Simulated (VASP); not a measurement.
# Al2O3 (Pnnm) in VASP: notebook, part 3 of 3

VASP 6.6.1. Earlier steps stand in the parts before.

**5. Band structure, revPBE**

Input file INCAR:

```
SYSTEM = Al2O3
PREC     = Accurate       ! precision mode
ENCUT    = 520            ! plane-wave cutoff, eV
EDIFF    = 1E-7           ! SCF threshold, eV
ISMEAR   = -1             ! smearing method
SIGMA    = 0.05           ! smearing width, eV
LREAL    = .False.        ! projectors in reciprocal space
LASPH    = .True.         ! aspherical terms in the spheres
NELM     = 100            ! most SCF steps
ALGO     = Normal         ! electronic algorithm
ISIF     = 2              ! what is computed and relaxed
LWAVE    = .False.        ! write WAVECAR
LCHARG   = .False.        ! write CHGCAR
GGA      = RE             ! functional
NBANDS   = 35             ! bands
```

Input file KPOINTS:

```
regular mesh
0
Gamma
  5 3 7
  0 0 0
```

Input file POSCAR:

```
Al2O3
1.0
    4.6137770000      0.0000000000      0.0000000000
    0.0000000000      9.5632790000      0.0000000000
    0.0000000000      0.0000000000      3.1198620000
Al O
4 6
Direct
    0.9829750000      0.8245730000      0.0000000000
    0.0170250000      0.1754270000      0.0000000000
    0.4829750000      0.6754270000      0.5000000000
    0.5170250000      0.3245730000      0.5000000000
    0.5000000000      0.5000000000      0.5000000000
    0.1236350000      0.7530500000      0.5000000000
    0.3763650000      0.2530500000      0.0000000000
    0.6236350000      0.7469500000      0.0000000000
    0.0000000000      0.0000000000      0.0000000000
    0.8763650000      0.2469500000      0.5000000000
```

Input file KPOINTS_OPT:

```
path GXSYGZURTZ,YT,UX,SR
15
line-mode
reciprocal
 0.0000000000  0.0000000000  0.0000000000  G
 0.0000000000  0.0000000000  0.5000000000  X

 0.0000000000  0.0000000000  0.5000000000  X
 0.5000000000  0.0000000000  0.5000000000  S

 0.5000000000  0.0000000000  0.5000000000  S
 0.5000000000  0.0000000000  0.0000000000  Y

 0.5000000000  0.0000000000  0.0000000000  Y
 0.0000000000  0.0000000000  0.0000000000  G

 0.0000000000  0.0000000000  0.0000000000  G
 0.0000000000  0.5000000000  0.0000000000  Z

 0.0000000000  0.5000000000  0.0000000000  Z
 0.0000000000  0.5000000000  0.5000000000  U

 0.0000000000  0.5000000000  0.5000000000  U
 0.5000000000  0.5000000000  0.5000000000  R

 0.5000000000  0.5000000000  0.5000000000  R
 0.5000000000  0.5000000000  0.0000000000  T

 0.5000000000  0.5000000000  0.0000000000  T
 0.0000000000  0.5000000000  0.0000000000  Z

 0.5000000000  0.0000000000  0.0000000000  Y
 0.5000000000  0.5000000000  0.0000000000  T

 0.0000000000  0.5000000000  0.5000000000  U
 0.0000000000  0.0000000000  0.5000000000  X

 0.5000000000  0.0000000000  0.5000000000  S
 0.5000000000  0.5000000000  0.5000000000  R
```

On the command line:

```
> cat potpaw_PBE.64/Al/POTCAR potpaw_PBE.64/O/POTCAR > POTCAR
> mpirun -np 1 vasp_std > vasp.out
```

Wall time 6.7 min (1 thread of AMD EPYC 9R45 (Zen 5), shared host); peak memory 0.28 GiB.

Results (log left out):

```
Free energy             : -71.0516 eV
Pressure                : 2.0 GPa
Largest force           : 0.208 eV/Å
Band gap on the k mesh  : 3.66 eV, direct
Band gap along the path : 3.66 eV, direct
```

Forces in eV/Å, atoms in the order of the input:
```
Al  -0.045 -0.051  0.000
Al   0.045  0.051  0.000
Al  -0.045  0.051  0.000
Al   0.045 -0.051  0.000
O    0.000  0.000  0.000
O    0.145 -0.149  0.000
O   -0.145 -0.149  0.000
O    0.145  0.149  0.000
O    0.000  0.000  0.000
O   -0.145  0.149  0.000
```

Stress tensor (GPa, compression positive):
```
 3.01  0.00  0.00
 0.00  3.85  0.00
 0.00  0.00 -0.94
```

Levels at the corners of the path, in eV from the valence-band top:
| point | band 21 | band 22 | band 23 | band 24 | band 25 | band 26 | band 27 | band 28 |
| --- | --- | --- | --- | --- | --- | --- | --- | --- |
| Γ | -1.03 | -0.53 | -0.06 | 0.00 | 3.66 | 5.16 | 6.31 | 7.00 |
| X | -1.06 | -1.06 | -0.71 | -0.71 | 7.84 | 7.84 | 8.21 | 8.21 |
| X | -1.06 | -1.06 | -0.71 | -0.71 | 7.84 | 7.84 | 8.21 | 8.21 |
| S | -1.20 | -1.20 | -0.56 | -0.56 | 7.09 | 7.09 | 8.22 | 8.22 |
| S | -1.20 | -1.20 | -0.56 | -0.56 | 7.09 | 7.09 | 8.22 | 8.22 |
| Y | -0.88 | -0.88 | -0.02 | -0.02 | 6.13 | 6.13 | 6.64 | 6.64 |
| Y | -0.88 | -0.88 | -0.02 | -0.02 | 6.13 | 6.13 | 6.64 | 6.64 |
| Γ | -1.03 | -0.53 | -0.06 | 0.00 | 3.66 | 5.16 | 6.31 | 7.00 |
| Γ | -1.03 | -0.53 | -0.06 | 0.00 | 3.66 | 5.16 | 6.31 | 7.00 |
| Z | -0.73 | -0.73 | -0.03 | -0.03 | 4.31 | 4.31 | 6.65 | 6.65 |
| Z | -0.73 | -0.73 | -0.03 | -0.03 | 4.31 | 4.31 | 6.65 | 6.65 |
| U | -1.13 | -1.13 | -0.61 | -0.61 | 7.76 | 7.76 | 8.26 | 8.26 |
| U | -1.13 | -1.13 | -0.61 | -0.61 | 7.76 | 7.76 | 8.26 | 8.26 |
| R | -1.04 | -1.04 | -0.72 | -0.72 | 7.30 | 7.30 | 8.16 | 8.16 |
| R | -1.04 | -1.04 | -0.72 | -0.72 | 7.30 | 7.30 | 8.16 | 8.16 |
| T | -0.80 | -0.80 | -0.02 | -0.02 | 6.09 | 6.09 | 6.63 | 6.63 |
| T | -0.80 | -0.80 | -0.02 | -0.02 | 6.09 | 6.09 | 6.63 | 6.63 |
| Z | -0.73 | -0.73 | -0.03 | -0.03 | 4.31 | 4.31 | 6.65 | 6.65 |
| Y | -0.88 | -0.88 | -0.02 | -0.02 | 6.13 | 6.13 | 6.64 | 6.64 |
| T | -0.80 | -0.80 | -0.02 | -0.02 | 6.09 | 6.09 | 6.63 | 6.63 |
| U | -1.13 | -1.13 | -0.61 | -0.61 | 7.76 | 7.76 | 8.26 | 8.26 |
| X | -1.06 | -1.06 | -0.71 | -0.71 | 7.84 | 7.84 | 8.21 | 8.21 |
| S | -1.20 | -1.20 | -0.56 | -0.56 | 7.09 | 7.09 | 8.22 | 8.22 |
| R | -1.04 | -1.04 | -0.72 | -0.72 | 7.30 | 7.30 | 8.16 | 8.16 |

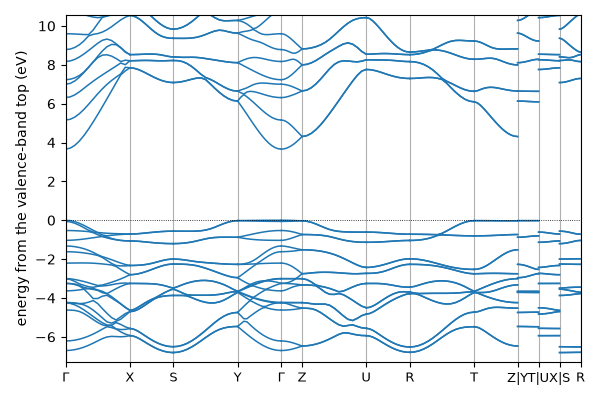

Bands along the path. Deeper bands lie below the picture.

Caveat: the PAW data sets were made with another functional, which shifts forces and pressure a little. A hybrid or GW would open this gap; revPBE tends to underestimate it.

**6. Band structure, BLYP**

Changes to INCAR since step 5:

```diff
@@ -13,3 +13,7 @@
 LCHARG   = .False.        ! write CHGCAR
-GGA      = RE             ! functional
+GGA      = B5             ! functional
+ALDAX    = 1.0          
+AGGAX    = 1.0          
+AGGAC    = 1.0          
+ALDAC    = 0.0          
 NBANDS   = 35             ! bands
```

KPOINTS is that of step 5.

POSCAR is that of step 5.

KPOINTS_OPT is that of step 5.

Potentials or basis: VASP PAW PBE potentials, release 64 (Al, O).

On the command line:

```
> cat potpaw_PBE.64/Al/POTCAR potpaw_PBE.64/O/POTCAR > POTCAR
> mpirun -np 1 vasp_std > vasp.out
```

OUTCAR:

```text
SYSTEM = Al2O3
   PREC = Accurate
   ENCUT = 520
   EDIFF = 1E-7
   ISMEAR = -1
   LREAL = .False.
   LASPH = .True.
   NELM = 100
   ISIF = 2
   GGA = B5

 ion  position               nearest neighbor table
   1  0.983  0.825  0.000-   9 1.68   8 1.82   6 1.82   6 1.82   3 3.13   3 3.13   3 3.13   3 3.13
                             2 3.36
   2  0.017  0.175  0.000-   9 1.68   7 1.82  10 1.82  10 1.82   4 3.13   4 3.13   4 3.13   4 3.13
                             1 3.36
   3  0.483  0.675  0.500-   5 1.68   6 1.82   8 1.82   8 1.82   1 3.13   1 3.13   1 3.13   1 3.13
                             4 3.36
   4  0.517  0.325  0.500-   5 1.68  10 1.82   7 1.82   7 1.82   2 3.13   2 3.13   2 3.13   2 3.13
[... 1139 lines left out ...]

 VOLUME and BASIS-vectors are now :
 -----------------------------------------------------------------------------
  energy-cutoff  :      520.00
  volume of cell :      137.66
      direct lattice vectors                 reciprocal lattice vectors
     4.613777000  0.000000000  0.000000000     0.216742162  0.000000000  0.000000000
     0.000000000  9.563279000  0.000000000     0.000000000  0.104566645  0.000000000
     0.000000000  0.000000000  3.119862000     0.000000000  0.000000000  0.320526998

 POSITION                                       TOTAL-FORCE (eV/Angst)
 -----------------------------------------------------------------------------------
      4.53523      7.88562      0.00000        -0.076598     -0.073612     -0.000000
      0.07855      1.67766      0.00000         0.076598      0.073612      0.000000
      2.22834      6.45930      1.55993        -0.076598      0.073612     -0.000000
      2.38544      3.10398      1.55993         0.076598     -0.073612      0.000000
      2.30689      4.78164      1.55993         0.000000      0.000000      0.000000
      0.57042      7.20163      1.55993         0.175220     -0.105679      0.000000
      1.73646      2.41999      0.00000        -0.175220     -0.105679      0.000000
      2.87731      7.14329      0.00000         0.175220      0.105679      0.000000
      0.00000      0.00000      0.00000         0.000000      0.000000      0.000000
      4.04335      2.36165      1.55993        -0.175220      0.105679      0.000000
 -----------------------------------------------------------------------------------
    total drift:                                0.000000     -0.000000     -0.000000

  FREE ENERGIE OF THE ION-ELECTRON SYSTEM (eV)
  ---------------------------------------------------
  free  energy   TOTEN  =       -71.3578682899 eV

  energy  without entropy=      -71.3578682899  energy(sigma->0) =      -71.35786829
```

OSZICAR:

```text
N       E                     dE             d eps       ncg     rms          rms(c)
DAV:   1     0.251566679023E+03    0.25157E+03   -0.23119E+04  1680   0.123E+03
DAV:   2    -0.648641231404E+02   -0.31643E+03   -0.30112E+03  2235   0.274E+02
DAV:   3    -0.851233745518E+02   -0.20259E+02   -0.20150E+02  2125   0.734E+01
DAV:   4    -0.853546777945E+02   -0.23130E+00   -0.23111E+00  2013   0.891E+00
DAV:   5    -0.853584606587E+02   -0.37829E-02   -0.37820E-02  2079   0.113E+00    0.216E+01
DAV:   6    -0.715424505617E+02    0.13816E+02   -0.53501E+01  1873   0.374E+01    0.690E+00
DAV:   7    -0.714657136687E+02    0.76737E-01   -0.11808E+00  1907   0.559E+00    0.390E+00
DAV:   8    -0.713655921170E+02    0.10012E+00   -0.13021E-01  2063   0.253E+00    0.134E+00
DAV:   9    -0.713555493774E+02    0.10043E-01   -0.40556E-02  1922   0.145E+00    0.224E-01
DAV:  10    -0.713573002441E+02   -0.17509E-02   -0.42356E-03  2016   0.340E-01    0.161E-01
[... 75 further cycles ...]
DAV:   1     0.220317296743E+05   -0.21828E+05      840
DAV:   2     0.187949206147E+05   -0.32368E+04     1128
DAV:   3     0.185641292133E+05   -0.23079E+03     1096
DAV:   4     0.185609202744E+05   -0.32089E+01      984
DAV:   5     0.185608495672E+05   -0.70707E-01     1047
DAV:   6     0.185608469603E+05   -0.26069E-02      992
DAV:   7     0.185608468394E+05   -0.12088E-03     1101
DAV:   8     0.185608468334E+05   -0.59708E-05      984
DAV:   9     0.185608468331E+05   -0.31118E-06     1045
DAV:  10     0.185608468331E+05   -0.15476E-07      600
```

stdout:

```text
POSCAR found type information on POSCAR AlO
 POSCAR found :  2 types and      10 ions
 scaLAPACK will be used
 -----------------------------------------------------------------------------
|                                                                             |
|                                                                             |
|     You enforced a specific xc type in the INCAR file but a different       |
|     I HOPE YOU KNOW WHAT YOU ARE DOING!                                     |
|                                                                             |
 -----------------------------------------------------------------------------

 LDA part: xc-table for (Slater(with rela. corr.)+VWN5), standard interpolation
 POSCAR, INCAR and KPOINTS ok, starting setup
 FFT: planning ... GRIDC
 FFT: planning ... GRID_SOFT
 FFT: planning ... GRID
 WAVECAR not read
 entering main loop
 Start KPOINTS_OPT (optional k-point list driver)
k-point batch [1-24\180]
k-point batch [25-48\180]
k-point batch [49-72\180]
k-point batch [73-96\180]
k-point batch [97-120\180]
k-point batch [121-144\180]
k-point batch [145-168\180]
k-point batch [169-180\180]
```

It took 6.4 min on 1 thread of AMD EPYC 9R45 (Zen 5), shared host; peak memory 0.28 GiB.

Results:

- Free energy: -71.3579 eV
- Pressure: 2.0 GPa
- Largest force: 0.205 eV/Å
- Band gap on the k mesh: 3.62 eV, direct
- Band gap along the path: 3.62 eV, direct

Forces on the atoms (eV/Å):
```
Al  -0.077 -0.074  0.000
Al   0.077  0.074  0.000
Al  -0.077  0.074  0.000
Al   0.077 -0.074  0.000
O    0.000  0.000  0.000
O    0.175 -0.106  0.000
O   -0.175 -0.106  0.000
O    0.175  0.106  0.000
O    0.000  0.000  0.000
O   -0.175  0.106  0.000
```

Stress tensor (GPa, compression positive):
```
 3.20  0.00  0.00
 0.00  3.77  0.00
 0.00  0.00 -0.96
```

Levels at the corners of the path, in eV from the valence-band top:
| point | band 22 | band 23 | band 24 | band 25 | band 26 | band 27 |
| --- | --- | --- | --- | --- | --- | --- |
| Γ | -0.53 | -0.06 | 0.00 | 3.62 | 5.18 | 6.24 |
| X | -1.07 | -0.71 | -0.71 | 7.87 | 7.87 | 8.14 |
| X | -1.07 | -0.71 | -0.71 | 7.87 | 7.87 | 8.14 |
| S | -1.21 | -0.56 | -0.56 | 7.07 | 7.07 | 8.19 |
| S | -1.21 | -0.56 | -0.56 | 7.07 | 7.07 | 8.19 |
| Y | -0.88 | -0.02 | -0.02 | 6.08 | 6.08 | 6.64 |
| Y | -0.88 | -0.02 | -0.02 | 6.08 | 6.08 | 6.64 |
| Γ | -0.53 | -0.06 | 0.00 | 3.62 | 5.18 | 6.24 |
| Γ | -0.53 | -0.06 | 0.00 | 3.62 | 5.18 | 6.24 |
| Z | -0.73 | -0.03 | -0.03 | 4.28 | 4.28 | 6.64 |
| Z | -0.73 | -0.03 | -0.03 | 4.28 | 4.28 | 6.64 |
| U | -1.13 | -0.61 | -0.61 | 7.78 | 7.78 | 8.19 |
| U | -1.13 | -0.61 | -0.61 | 7.78 | 7.78 | 8.19 |
| R | -1.04 | -0.72 | -0.72 | 7.28 | 7.28 | 8.21 |
| R | -1.04 | -0.72 | -0.72 | 7.28 | 7.28 | 8.21 |
| T | -0.81 | -0.02 | -0.02 | 6.08 | 6.08 | 6.56 |
| T | -0.81 | -0.02 | -0.02 | 6.08 | 6.08 | 6.56 |
| Z | -0.73 | -0.03 | -0.03 | 4.28 | 4.28 | 6.64 |
| Y | -0.88 | -0.02 | -0.02 | 6.08 | 6.08 | 6.64 |
| T | -0.81 | -0.02 | -0.02 | 6.08 | 6.08 | 6.56 |
| U | -1.13 | -0.61 | -0.61 | 7.78 | 7.78 | 8.19 |
| X | -1.07 | -0.71 | -0.71 | 7.87 | 7.87 | 8.14 |
| S | -1.21 | -0.56 | -0.56 | 7.07 | 7.07 | 8.19 |
| R | -1.04 | -0.72 | -0.72 | 7.28 | 7.28 | 8.21 |

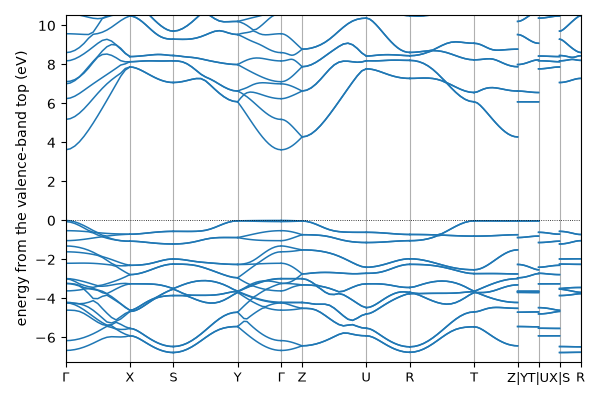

Bands along the path. Deeper bands lie below the picture.

Caveat: the PAW data sets were made with another functional, which shifts forces and pressure a little.

**7. The runs side by side**

```csv
level,cutoff (eV),gap on the mesh (eV),pressure (GPa),largest force (eV/Å)
PBE,900,3.51,-,-
revPBE,520,3.66,2.0,0.21
BLYP,520,3.62,2.0,0.20
```

Alike in all rows: task band structure; potentials or basis VASP PAW PBE potentials, release 64 (Al, O); no spin polarisation; cell as given; k mesh 5 × 3 × 7; smearing fermi-dirac 0.05 eV.

On the cell as given the gap runs from 3.51 eV (PBE) to 3.66 eV (revPBE).

Caveats: the PAW data sets were made with another functional, which shifts forces and pressure a little (some runs).

Total energies depend on the potentials used, so only differences within one code and one set of settings carry meaning.
